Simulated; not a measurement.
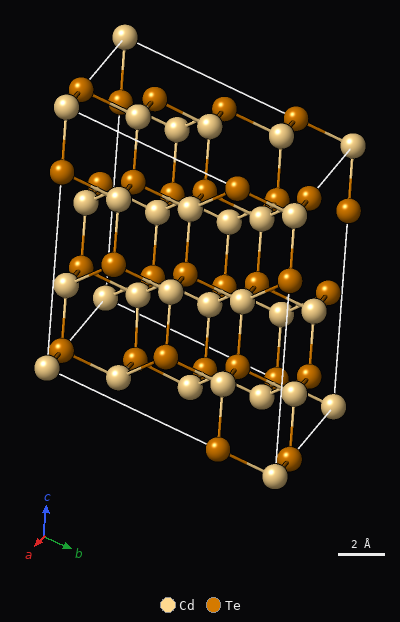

Figure 1. The input geometry (ball-and-stick view of the cell of the calculation, seen slightly off an axis). An atom can appear more than once, as a periodic image. Near neighbours in the periodic cell (some may lie outside the picture): Cd has 4 Te at 2.81 to 2.93 Å; Te has 3 Cd at 2.81 to 2.93 Å; Te has 4 Cd at 2.87 Å.

# Geometry relaxation, with input and output: Cd15Te16 (part 1 of 4)

The run: geometry relaxation of Cd15Te16 (defect cell, 31 atoms in the cell). Method and program: DFT PBE, scalar-relativistic, plane waves, PAW, spin-polarised.

The structure derives from a Materials Project entry. It belongs to a series of runs on one base structure; here: Cd vacancy (site a), charge +0, atoms relaxed at the host's cell.

### Output
```
Engine: dft, x86_64-unknown-linux-gnu
Pseudopotentials: kind: paw
Pseudopotential: Cd, paw, valence charge 20, recommended cutoff 420 eV (normal), Cd.paw
Pseudopotential: Te, paw, valence charge 16, recommended cutoff 420 eV (normal), Te.paw
Functional definition: PBE
  parameter kappa = 0.804
  parameter beta = 0.06672455060314922
  exchange = pbe_x(kappa = kappa, mu = beta*pi^2/3)
  correlation = pbe_c(beta = beta)
Crystal: 31 atoms, lattice volume = 1160.082 Å³
Basis set: ecut = 420 eV, 22663 PW (Γ), exchange–correlation on 160×160×160 points (8 copies of the dense FFT grid, shifted against one another)
Bands: 335, of which v1, the nominal top of the filled ones, is band 278 counted from 1 (277 counted from 0)
Symmetry: 1 space group operations
Space group: P1 (ITA 1), of the structure as read, at distance tolerance 1.1e-4 Å
Magnetic group: BNS 1.1 (UNI 1), of the structure as read, at distance tolerance 1.1e-4 Å
k-points: 4 of 8 (time reversal used)
Non-local potential: Cd, projectors of the file, l = 0: 3, l = 1: 2, l = 2: 2, l = 3: 1
Non-local potential: Te, projectors of the file, l = 0: 2, l = 1: 2, l = 2: 2, l = 3: 2
PAW form: soft (Blöchl's): semilocal exchange-correlation on the pseudo side does not see the compensation charge
PAW one-centre angular grid: Cd, 590 points (default); XC on 64 Gauss nodes
PAW one-centre angular grid: Te, 590 points (default); XC on 64 Gauss nodes
Initial density: superposition of atomic densities (chi_scale 0.1, normalization cell)
Starting moments: Σ|m| = 2 μB on 4 of 31 sites
Initial wavefunctions: pseudopotential atomic-orbital guess
Functional: x = pbe(κ = 0.804, μ = 0.2195149727645171), c = pbe(β = 0.06672455060314922)
iter 1 solved again at ethr=2.16e-3 eV; its pass at ethr=3.10e-3 eV (dr2=1.20e1 eV) is discarded
SCF iter   1: F=—  HF=-235511.446808 eV  |F-HF|=—  |Δ(HF+E_count)|=         —  Δρ=1.34e-2 (↑1.32e-2 ↓1.34e-2)  dr2=1.21e1  dr2_m=6.05e-1  M=2.000 μB ∫|m|=2.009 μB  β_m=0.30  ethr=2.16e-3  ⟨swp⟩=2.8  Hψ=12506  notcnv=0
preconditioner: auto → Resta (q_TF=auto, 2.414 Å⁻¹)  ε∞=4.1  [insulator: Δε(μ)=0.043 eV  Ē_g=10.368 eV  σ=0.010 eV  W_gap=0.53  n_scr=248 (ndim 8)  ℏωp=18.1 eV  f_vac=0.191  D(μ)=41.01/eV (n_scr^D=320)  ε∞_Penn≈4.1]
spin=Collinear: Resta preconditioning applied to the charge; magnetization (m = ρ↑ − ρ↓) channel mixes plain (no charge-response kernel on spin).
SCF iter   2: F=—  HF=-235509.315583 eV  |F-HF|=—  |Δ(HF+E_count)|=    2.13e0  Δρ=9.25e-3 (↑9.25e-3 ↓9.02e-3)  dr2=5.07e0  dr2_m=3.00e-1  M=2.000 μB ∫|m|=2.018 μB  β_m=0.30  ethr=2.16e-3  ⟨swp⟩=2.8  Hψ=3139  notcnv=0
SCF iter   3: F=—  HF=-235508.037762 eV  |F-HF|=—  |Δ(HF+E_count)|=    1.28e0  Δρ=5.39e-3 (↑5.39e-3 ↓5.12e-3)  dr2=4.18e-1  dr2_m=1.52e-1  M=2.000 μB ∫|m|=2.030 μB  β_m=0.30  ethr=9.12e-4  ⟨swp⟩=3.0  Hψ=4134  notcnv=0  defer=410
SCF iter   4: F=—  HF=-235508.021980 eV  |F-HF|=—  |Δ(HF+E_count)|=   1.58e-2  Δρ=2.97e-3 (↑2.79e-3 ↓2.97e-3)  dr2=6.21e-2  dr2_m=7.66e-2  M=2.000 μB ∫|m|=2.039 μB  β_m=0.30  ethr=7.52e-5  ⟨swp⟩=2.0  Hψ=5238  notcnv=0  defer=410
SCF iter   5: F=—  HF=-235508.037367 eV  |F-HF|=—  |Δ(HF+E_count)|=   1.54e-2  Δρ=2.07e-3 (↑1.95e-3 ↓2.07e-3)  dr2=1.71e-2  dr2_m=3.84e-2  M=2.000 μB ∫|m|=2.048 μB  β_m=0.30  ethr=1.12e-5  ⟨swp⟩=2.0  Hψ=3236  notcnv=0  defer=410
SCF iter   6: F=—  HF=-235508.051857 eV  |F-HF|=—  |Δ(HF+E_count)|=   1.45e-2  Δρ=1.42e-3 (↑1.35e-3 ↓1.42e-3)  dr2=5.94e-3  dr2_m=1.95e-2  M=2.000 μB ∫|m|=2.055 μB  β_m=0.30  ethr=3.07e-6  ⟨swp⟩=2.0  Hψ=3324  notcnv=0  defer=410
SCF iter   7: F=—  HF=-235508.059903 eV  |F-HF|=—  |Δ(HF+E_count)|=   8.05e-3  Δρ=1.01e-3 (↑9.72e-4 ↓1.01e-3)  dr2=6.69e-3  dr2_m=1.01e-2  M=2.000 μB ∫|m|=2.061 μB  β_m=1.00  ethr=1.07e-6  ⟨swp⟩=2.0  Hψ=3508  notcnv=0  defer=410
SCF iter   8: F=—  HF=-235508.062426 eV  |F-HF|=—  |Δ(HF+E_count)|=   2.52e-3  Δρ=2.30e-4 (↑1.45e-4 ↓2.30e-4)  dr2=4.88e-3  dr2_m=1.25e-4  M=2.000 μB ∫|m|=2.079 μB  β_m=1.00  ethr=1.07e-6  ⟨swp⟩=3.0  Hψ=3572  notcnv=0  defer=410
SCF iter   9: F=—  HF=-235508.063677 eV  |F-HF|=—  |Δ(HF+E_count)|=   1.25e-3  Δρ=1.50e-4 (↑1.40e-4 ↓1.50e-4)  dr2=3.54e-3  dr2_m=1.13e-5  M=2.000 μB ∫|m|=2.084 μB  β_m=1.00  ethr=8.77e-7  ⟨swp⟩=2.0  Hψ=3274  notcnv=0  defer=410
SCF iter  10: F=—  HF=-235508.066515 eV  |F-HF|=—  |Δ(HF+E_count)|=   2.84e-3  Δρ=5.85e-4 (↑8.88e-5 ↓5.85e-4)  dr2=2.06e-2  dr2_m=9.12e-4  M=2.000 μB ∫|m|=2.084 μB  β_m=0.30  ethr=6.37e-7  ⟨swp⟩=2.2  Hψ=3751  notcnv=0  defer=410
SCF iter  11: F=—  HF=-235508.066442 eV  |F-HF|=—  |Δ(HF+E_count)|=   7.38e-5  Δρ=4.83e-4 (↑6.66e-5 ↓4.83e-4)  dr2=1.60e-2  dr2_m=5.24e-4  M=2.000 μB ∫|m|=2.084 μB  β_m=0.30  ethr=6.37e-7  ⟨swp⟩=2.0  Hψ=3483  notcnv=0  defer=410
SCF iter  12: F=—  HF=-235508.065501 eV  |F-HF|=—  |Δ(HF+E_count)|=   9.40e-4  Δρ=7.07e-5 (↑3.48e-5 ↓7.07e-5)  dr2=2.04e-4  dr2_m=1.73e-5  M=2.000 μB ∫|m|=2.084 μB  β_m=0.30  ethr=6.37e-7  ⟨swp⟩=2.0  Hψ=3289  notcnv=0  defer=410
SCF iter  13: F=—  HF=-235508.065644 eV  |F-HF|=—  |Δ(HF+E_count)|=   1.43e-4  Δρ=1.01e-4 (↑3.54e-5 ↓1.01e-4)  dr2=9.44e-4  dr2_m=1.54e-5  M=2.000 μB ∫|m|=2.084 μB  β_m=0.30  ethr=3.67e-8  ⟨swp⟩=2.0  Hψ=3527  notcnv=0  defer=410
Mixer restart at iter 13: flushing history
spin-set hold released at iteration 13 (site moments contracting): the magnetisation degrees of freedom join the quasi-Newton model from the next iteration; the mixer history was flushed
SCF iter  14: F=—  HF=-235508.065612 eV  |F-HF|=—  |Δ(HF+E_count)|=   3.24e-5  Δρ=4.62e-5 (↑2.52e-5 ↓4.62e-5)  dr2=8.06e-5  dr2_m=9.31e-6  M=2.000 μB ∫|m|=2.084 μB  β_m=0.29  ethr=3.67e-8  ⟨swp⟩=2.0  Hψ=3283  notcnv=0  defer=410
SCF iter  15: F=—  HF=-235508.065627 eV  |F-HF|=—  |Δ(HF+E_count)|=   1.53e-5  Δρ=2.06e-5 (↑1.93e-5 ↓2.06e-5)  dr2=1.19e-5  dr2_m=2.63e-6  M=2.000 μB ∫|m|=2.084 μB  β_m=0.57  ethr=2.81e-9  ⟨swp⟩=15.8  Hψ=23715  notcnv=0
SCF iter  16: F=—  HF=-235508.065658 eV  |F-HF|=—  |Δ(HF+E_count)|=   3.07e-5  Δρ=1.86e-5 (↑4.32e-6 ↓1.86e-5)  dr2=1.70e-5  dr2_m=1.07e-6  M=2.000 μB ∫|m|=2.084 μB  β_m=0.50  ethr=2.14e-9  ⟨swp⟩=11.4  Hψ=19276  notcnv=0
SCF iter  17: F=—  HF=-235508.065658 eV  |F-HF|=—  |Δ(HF+E_count)|=   4.35e-7  Δρ=7.82e-6 (↑2.82e-6 ↓7.82e-6)  dr2=2.11e-6  dr2_m=2.17e-7  M=2.000 μB ∫|m|=2.084 μB  β_m=0.55  ethr=2.14e-9  ⟨swp⟩=7.9  Hψ=16781  notcnv=0
SCF iter  18: F=-235508.065659 eV  HF=-235508.065659 eV  |F-HF|=2.56e-7  |Δ(HF+E_count)|=   1.03e-6  Δρ=3.13e-6 (↑1.33e-6 ↓3.13e-6)  dr2=3.98e-7  dr2_m=3.04e-8  M=2.000 μB ∫|m|=2.084 μB  ethr=3.80e-10  ⟨swp⟩=10.4  Hψ=15957  notcnv=0
SCF 1 converged in 18 iterations: F = -235508.065659 eV  dr2 = 3.98e-7
  greatest PAW one-centre occupation: 1.000 electrons in one spin orbital (limit 2), on the Cd atom at site 14 (counted from 0), in its partial waves of l = 0
relax step   1: F+E_penalty+E_count = -235508.06565936 eV  Δ(F+E_penalty+E_count) = +0.000e0 eV  max|allowed force component| = 2.581e-1 eV/Å  Δτ_max = 0.0000 Å  (18 SCF iters, dr2 threshold 1.56e-5 eV, accepted)
Initial density: handed on by an earlier stage of this run
Starting moments: Σ|m| = 2 μB on 4 of 31 sites; this step starts from the density that it was given
Initial wavefunctions: those handed on with the density
iter 1 solved again at ethr=1.94e-5 eV; its pass at ethr=3.10e-3 eV (dr2=1.08e-1 eV) is discarded
SCF iter   1: F=—  HF=-235508.138306 eV  |F-HF|=—  |Δ(HF+E_count)|=         —  Δρ=2.90e-3 (↑2.77e-3 ↓2.90e-3)  dr2=1.04e-1  dr2_m=7.08e-2  M=2.000 μB ∫|m|=2.065 μB  β_m=0.30  ethr=1.94e-5  ⟨swp⟩=2.0  Hψ=9803  notcnv=0  defer=410
preconditioner: auto → Resta (q_TF=auto, 2.414 Å⁻¹)  ε∞=3.8  [insulator: Δε(μ)=0.151 eV  Ē_g=10.792 eV  σ=0.010 eV  W_gap=0.72  n_scr=248 (ndim 8)  ℏωp=18.1 eV  f_vac=0.208  D(μ)=50.57/eV (n_scr^D=428)  ε∞_Penn≈3.8]
spin=Collinear: Resta preconditioning applied to the charge; magnetization (m = ρ↑ − ρ↓) channel mixes plain (no charge-response kernel on spin).
SCF iter   2: F=—  HF=-235508.152540 eV  |F-HF|=—  |Δ(HF+E_count)|=   1.42e-2  Δρ=2.08e-3 (↑2.01e-3 ↓2.08e-3)  dr2=3.84e-2  dr2_m=3.69e-2  M=2.000 μB ∫|m|=2.063 μB  β_m=0.59  ethr=1.87e-5  ⟨swp⟩=2.0  Hψ=2872  notcnv=0  defer=410
SCF iter   3: F=—  HF=-235508.178971 eV  |F-HF|=—  |Δ(HF+E_count)|=   2.64e-2  Δρ=9.10e-4 (↑5.08e-4 ↓9.10e-4)  dr2=4.84e-2  dr2_m=3.21e-3  M=2.000 μB ∫|m|=2.065 μB  β_m=0.52  ethr=6.90e-6  ⟨swp⟩=3.0  Hψ=4049  notcnv=0  defer=410
SCF iter   4: F=—  HF=-235508.176852 eV  |F-HF|=—  |Δ(HF+E_count)|=   2.12e-3  Δρ=1.79e-4 (↑1.57e-4 ↓1.79e-4)  dr2=9.76e-4  dr2_m=1.28e-4  M=2.000 μB ∫|m|=2.064 μB  β_m=0.59  ethr=6.90e-6  ⟨swp⟩=2.0  Hψ=3315  notcnv=0  defer=410
SCF iter   5: F=—  HF=-235508.177512 eV  |F-HF|=—  |Δ(HF+E_count)|=   6.60e-4  Δρ=6.33e-5 (↑4.98e-5 ↓6.33e-5)  dr2=1.64e-4  dr2_m=1.02e-5  M=2.000 μB ∫|m|=2.064 μB  β_m=0.78  ethr=1.75e-7  ⟨swp⟩=2.0  Hψ=3723  notcnv=0  defer=410
SCF iter   6: F=—  HF=-235508.177639 eV  |F-HF|=—  |Δ(HF+E_count)|=   1.27e-4  Δρ=1.87e-5 (↑1.34e-5 ↓1.87e-5)  dr2=2.20e-5  dr2_m=8.11e-7  M=2.000 μB ∫|m|=2.065 μB  β_m=0.87  ethr=2.95e-8  ⟨swp⟩=2.0  Hψ=3376  notcnv=0  defer=410
SCF iter   7: F=—  HF=-235508.177658 eV  |F-HF|=—  |Δ(HF+E_count)|=   1.97e-5  Δρ=2.08e-5 (↑5.49e-6 ↓2.08e-5)  dr2=3.15e-5  dr2_m=9.71e-7  M=2.000 μB ∫|m|=2.065 μB  β_m=0.69  ethr=7.49e-10  ⟨swp⟩=17.4  Hψ=21316  notcnv=0
iter 8 did not close the SCF: its close was put off for a magnetic moment that had not settled (scf_convergence_deferred on its scf_iter line)
SCF iter   8: F=-235508.177658 eV  HF=-235508.177657 eV  |F-HF|=7.44e-7  |Δ(HF+E_count)|=   8.34e-7  Δρ=4.37e-6 (↑3.24e-6 ↓4.37e-6)  dr2=1.09e-6  dr2_m=4.50e-8  M=2.000 μB ∫|m|=2.065 μB  β_m=0.80  ethr=7.49e-10  ⟨swp⟩=9.0  Hψ=17891  notcnv=0
SCF iter   9: F=-235508.177659 eV  HF=-235508.177659 eV  |F-HF|=9.99e-8  |Δ(HF+E_count)|=   1.22e-6  Δρ=1.61e-6 (↑1.36e-6 ↓1.61e-6)  dr2=1.51e-7  dr2_m=4.46e-9  M=2.000 μB ∫|m|=2.065 μB  ethr=1.97e-10  ⟨swp⟩=7.0  Hψ=16070  notcnv=0
SCF 2 converged in 9 iterations: F = -235508.177659 eV  dr2 = 1.51e-7
  greatest PAW one-centre occupation: 1.000 electrons in one spin orbital (limit 2), on the Cd atom at site 9 (counted from 0), in its partial waves of l = 0
relax step   2: F+E_penalty+E_count = -235508.17765869 eV  Δ(F+E_penalty+E_count) = -1.120e-1 eV  max|allowed force component| = 1.564e-1 eV/Å  Δτ_max = 0.1942 Å  (9 SCF iters, dr2 threshold 4.16e-6 eV, accepted)
SCF iter   1: F=—  HF=-235508.186458 eV  |F-HF|=—  |Δ(HF+E_count)|=         —  Δρ=9.87e-4 (↑9.48e-4 ↓9.87e-4)  dr2=9.49e-3  dr2_m=8.42e-3  M=2.000 μB ∫|m|=2.060 μB  β_m=0.30  ethr=2.00e-5  ⟨swp⟩=5.2  Hψ=5459  notcnv=0  defer=410
preconditioner: auto → Resta (q_TF=auto, 2.414 Å⁻¹)  ε∞=3.8  [insulator: Δε(μ)=0.134 eV  Ē_g=10.783 eV  σ=0.010 eV  W_gap=0.65  n_scr=248 (ndim 8)  ℏωp=18.1 eV  f_vac=0.206  D(μ)=47.76/eV (n_scr^D=380)  ε∞_Penn≈3.8]
spin=Collinear: Resta preconditioning applied to the charge; magnetization (m = ρ↑ − ρ↓) channel mixes plain (no charge-response kernel on spin).
SCF iter   2: F=—  HF=-235508.188397 eV  |F-HF|=—  |Δ(HF+E_count)|=   1.94e-3  Δρ=7.11e-4 (↑6.91e-4 ↓7.11e-4)  dr2=3.95e-3  dr2_m=4.39e-3  M=2.000 μB ∫|m|=2.059 μB  β_m=0.64  ethr=1.71e-6  ⟨swp⟩=2.0  Hψ=3360  notcnv=0  defer=410
SCF iter   3: F=—  HF=-235508.191161 eV  |F-HF|=—  |Δ(HF+E_count)|=   2.76e-3  Δρ=1.16e-4 (↑1.02e-4 ↓1.16e-4)  dr2=8.23e-4  dr2_m=7.16e-5  M=2.000 μB ∫|m|=2.059 μB  β_m=0.62  ethr=7.10e-7  ⟨swp⟩=2.5  Hψ=3546  notcnv=0  defer=410
SCF iter   4: F=—  HF=-235508.191458 eV  |F-HF|=—  |Δ(HF+E_count)|=   2.97e-4  Δρ=6.66e-5 (↑2.73e-5 ↓6.66e-5)  dr2=2.59e-4  dr2_m=1.09e-5  M=2.000 μB ∫|m|=2.058 μB  β_m=0.56  ethr=1.48e-7  ⟨swp⟩=2.0  Hψ=3539  notcnv=0  defer=410
SCF iter   5: F=—  HF=-235508.191451 eV  |F-HF|=—  |Δ(HF+E_count)|=   6.66e-6  Δρ=1.85e-5 (↑1.63e-5 ↓1.85e-5)  dr2=1.49e-5  dr2_m=8.64e-7  M=2.000 μB ∫|m|=2.058 μB  β_m=0.74  ethr=4.65e-8  ⟨swp⟩=2.0  Hψ=3263  notcnv=0  defer=410
SCF iter   6: F=—  HF=-235508.191462 eV  |F-HF|=—  |Δ(HF+E_count)|=   1.08e-5  Δρ=6.90e-6 (↑4.61e-6 ↓6.90e-6)  dr2=2.75e-6  dr2_m=1.09e-7  M=2.000 μB ∫|m|=2.058 μB  β_m=0.82  ethr=2.67e-9  ⟨swp⟩=2.0  Hψ=3456  notcnv=0  defer=410
SCF iter   7: F=—  HF=-235508.191464 eV  |F-HF|=—  |Δ(HF+E_count)|=   2.02e-6  Δρ=5.96e-6 (↑1.71e-6 ↓5.96e-6)  dr2=2.55e-6  dr2_m=7.99e-8  M=2.000 μB ∫|m|=2.058 μB  β_m=0.67  ethr=2.75e-10  ⟨swp⟩=16.0  Hψ=20211  notcnv=0
SCF iter   8: F=-235508.191464 eV  HF=-235508.191464 eV  |F-HF|=1.11e-7  |Δ(HF+E_count)|=   2.39e-8  Δρ=1.23e-6 (↑1.12e-6 ↓1.23e-6)  dr2=1.04e-7  dr2_m=3.08e-9  M=2.000 μB ∫|m|=2.058 μB  ethr=2.75e-10  ⟨swp⟩=7.0  Hψ=15400  notcnv=0
SCF 3 converged in 8 iterations: F = -235508.191464 eV  dr2 = 1.04e-7
relax step   3: F+E_penalty+E_count = -235508.19146402 eV  Δ(F+E_penalty+E_count) = -1.381e-2 eV  max|allowed force component| = 2.895e-2 eV/Å  Δτ_max = 0.0576 Å  (8 SCF iters, dr2 threshold 1.53e-6 eV, accepted)
SCF iter   1: F=—  HF=-235508.191742 eV  |F-HF|=—  |Δ(HF+E_count)|=         —  Δρ=1.60e-4 (↑1.44e-4 ↓1.60e-4)  dr2=3.03e-4  dr2_m=1.74e-4  M=2.000 μB ∫|m|=2.058 μB  β_m=0.30  ethr=6.88e-7  ⟨swp⟩=3.0  Hψ=5227  notcnv=0  defer=410
preconditioner: auto → Resta (q_TF=auto, 2.414 Å⁻¹)  ε∞=3.8  [insulator: Δε(μ)=0.133 eV  Ē_g=10.780 eV  σ=0.010 eV  W_gap=0.74  n_scr=248 (ndim 8)  ℏωp=18.1 eV  f_vac=0.206  D(μ)=51.43/eV (n_scr^D=428)  ε∞_Penn≈3.8]
spin=Collinear: Resta preconditioning applied to the charge; magnetization (m = ρ↑ − ρ↓) channel mixes plain (no charge-response kernel on spin).
SCF iter   2: F=—  HF=-235508.191903 eV  |F-HF|=—  |Δ(HF+E_count)|=   1.60e-4  Δρ=1.19e-4 (↑1.06e-4 ↓1.19e-4)  dr2=1.65e-4  dr2_m=9.43e-5  M=2.000 μB ∫|m|=2.058 μB  β_m=0.65  ethr=5.45e-8  ⟨swp⟩=1.5  Hψ=3092  notcnv=0  defer=410
SCF iter   3: F=—  HF=-235508.191971 eV  |F-HF|=—  |Δ(HF+E_count)|=   6.83e-5  Δρ=1.90e-5 (↑1.04e-5 ↓1.90e-5)  dr2=3.70e-5  dr2_m=6.13e-7  M=2.000 μB ∫|m|=2.058 μB  β_m=0.58  ethr=2.97e-8  ⟨swp⟩=2.5  Hψ=3511  notcnv=0  defer=410
SCF iter   4: F=—  HF=-235508.192267 eV  |F-HF|=—  |Δ(HF+E_count)|=   2.97e-4  Δρ=1.52e-5 (↑5.43e-6 ↓1.52e-5)  dr2=9.43e-6  dr2_m=6.98e-7  M=2.000 μB ∫|m|=2.058 μB  β_m=0.62  ethr=6.65e-9  ⟨swp⟩=2.0  Hψ=3384  notcnv=0  defer=410
SCF iter   5: F=—  HF=-235508.192268 eV  |F-HF|=—  |Δ(HF+E_count)|=   6.06e-7  Δρ=5.64e-6 (↑2.84e-6 ↓5.64e-6)  dr2=1.37e-6  dr2_m=9.77e-8  M=2.000 μB ∫|m|=2.058 μB  β_m=0.75  ethr=1.70e-9  ⟨swp⟩=2.0  Hψ=3270  notcnv=0  defer=410
SCF iter   6: F=—  HF=-235508.192268 eV  |F-HF|=—  |Δ(HF+E_count)|=   3.59e-7  Δρ=1.72e-6 (↑9.45e-7 ↓1.72e-6)  dr2=1.76e-7  dr2_m=8.07e-9  M=2.000 μB ∫|m|=2.058 μB  β_m=0.82  ethr=2.47e-10  ⟨swp⟩=2.0  Hψ=3411  notcnv=0  defer=410
SCF iter   7: F=—  HF=-235508.192269 eV  |F-HF|=—  |Δ(HF+E_count)|=   8.27e-8  Δρ=1.53e-6 (↑3.87e-7 ↓1.53e-6)  dr2=1.52e-7  dr2_m=5.46e-9  M=2.000 μB ∫|m|=2.058 μB  β_m=0.67  ethr=1.80e-11  ⟨swp⟩=14.5  Hψ=16973  notcnv=0
SCF iter   8: F=-235508.192269 eV  HF=-235508.192269 eV  |F-HF|=5.27e-9  |Δ(HF+E_count)|=   4.10e-9  Δρ=3.65e-7 (↑2.21e-7 ↓3.65e-7)  dr2=6.18e-9  dr2_m=3.03e-10  M=2.000 μB ∫|m|=2.058 μB  ethr=1.80e-11  ⟨swp⟩=6.0  Hψ=12975  notcnv=0
SCF 4 converged in 8 iterations: F = -235508.192269 eV  dr2 = 6.18e-9
  greatest PAW one-centre occupation: 1.000 electrons in one spin orbital (limit 2), on the Cd atom at site 7 (counted from 0), in its partial waves of l = 0
relax step   4: F+E_penalty+E_count = -235508.19226853 eV  Δ(F+E_penalty+E_count) = -8.045e-4 eV  max|allowed force component| = 6.537e-3 eV/Å  Δτ_max = 0.0103 Å  (8 SCF iters, accepted)
```

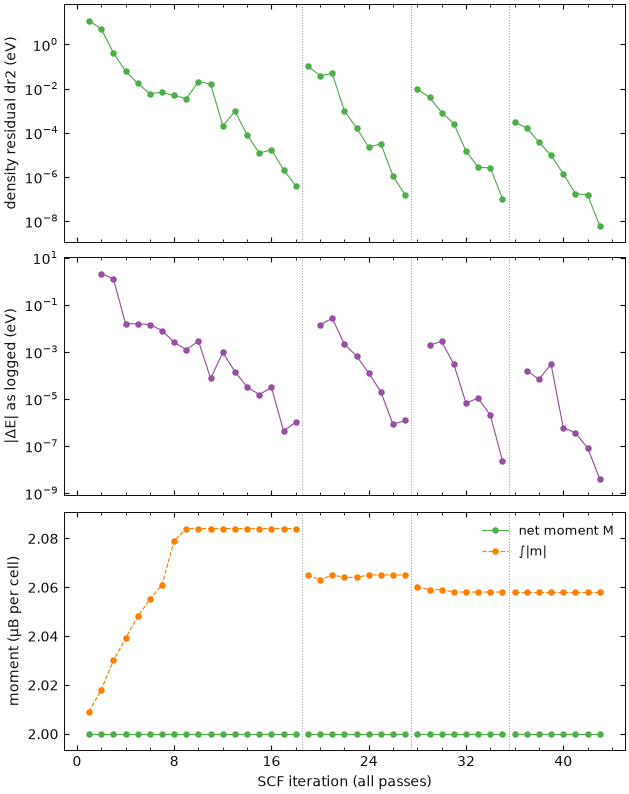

Figure 2. Convergence of the self-consistent field: density residual dr2, size of the energy change and magnetic moment against the SCF iteration. The dotted lines part the SCF passes of the relaxation: geometry steps, rejected trials and re-solves on a re-selected basis. The passes take 18, 9, 8 and 8 iterations. The net moment stays at 2.0 μB per cell.

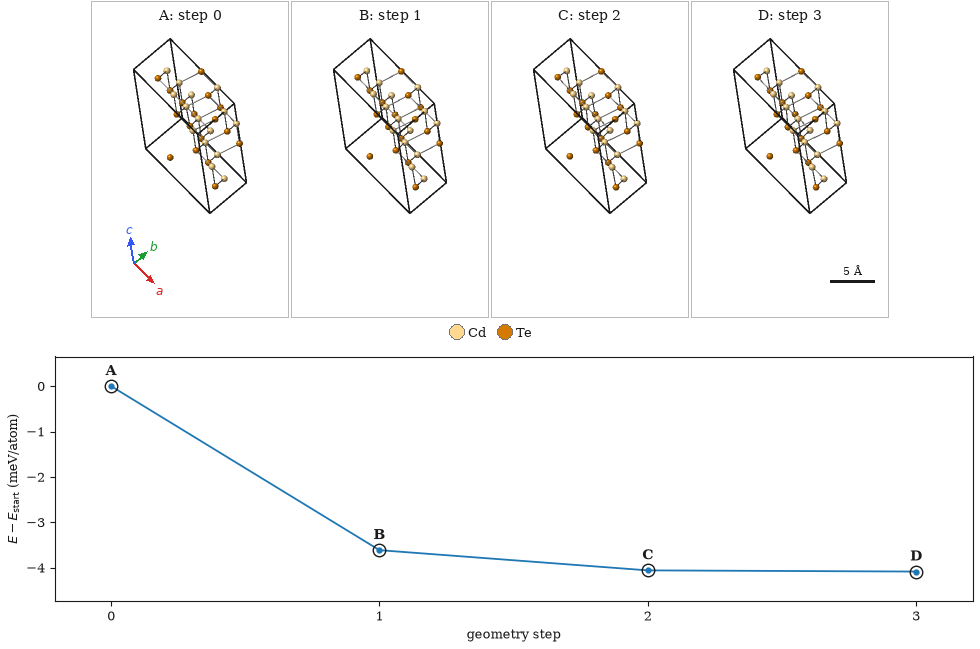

Figure 3. Frames of the relaxation (ball-and-stick view of the cell of the calculation (origin shifted), seen slightly off an axis) above the curves, on which the letters mark them (the first geometry is step 0 here and step 1 in the log).

Timing: the PBE relaxation behind this (31 atoms in its input) took 9.4 min of wall time on 4 threads of virtual AMD Turin (Zen 5), with a peak memory of 7.1 GiB. Command: `dft run input.yaml --threads 4 --pin off --max-ram 10240MiB --backend cpu --events-out ev --progress --plain --runs-dir out`. The machine was shared, and the program was a development build.
